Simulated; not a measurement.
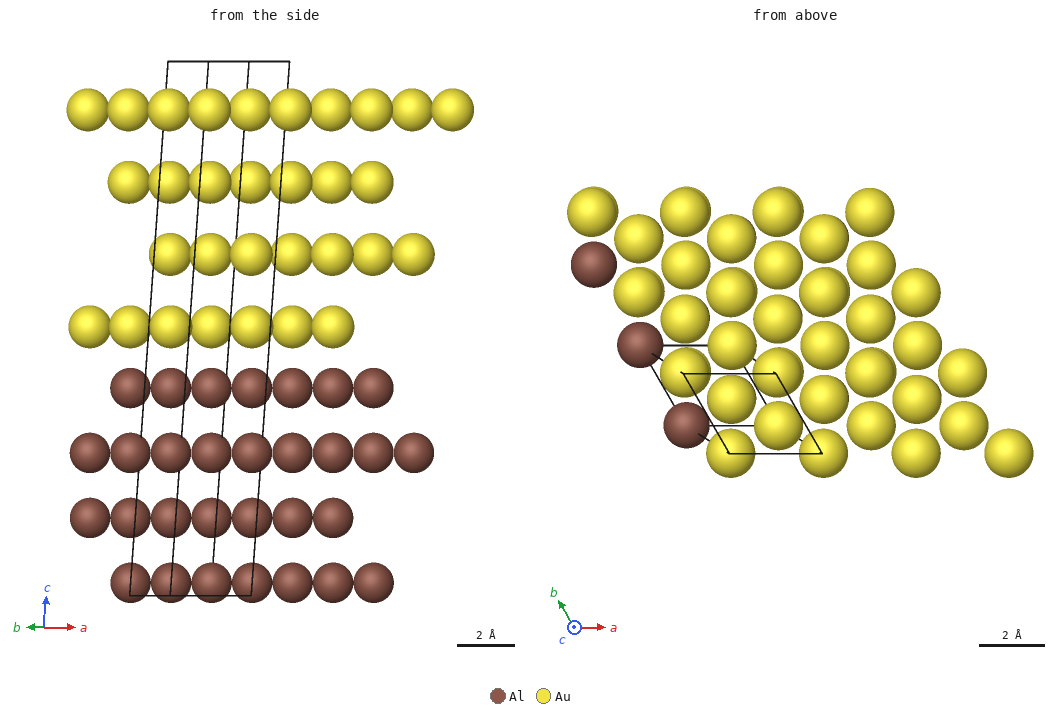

A spheres-only picture of a periodic stack of two materials, seen from the side and from above; the box is the simulation cell in a reduced setting, and 3×3 cells are drawn in the plane (a layer on the cell's face shows at both ends).

> Name the layers and the planes on which they meet.

Al (1 1 1) (Fm-3m, 4 atoms) and Au (1 1 1) (Fm-3m, 4 atoms).

> Give the in-plane cell and the period of the stack.

The in-plane vectors are 2.86 and 2.86 Å long, those of Al, to which Au is strained; the stack repeats after 18.8 Å.

The atoms and the stacking vector were relaxed with DFT PBE, scalar-relativistic, plane waves, PAW, the in-plane cell held. The two parents, named as they started, are listed structures, not always the stable forms, and thin layers can change their stacking on relaxation.

Timing: the PBE cell relaxation behind this (8 atoms in its input) took 2.9 min of wall time on one thread of Intel Xeon Platinum 8259CL (Skylake/Cascade Lake), with a peak memory of 0.74 GiB. The host was shared, so the time is rough. The program was a development build.
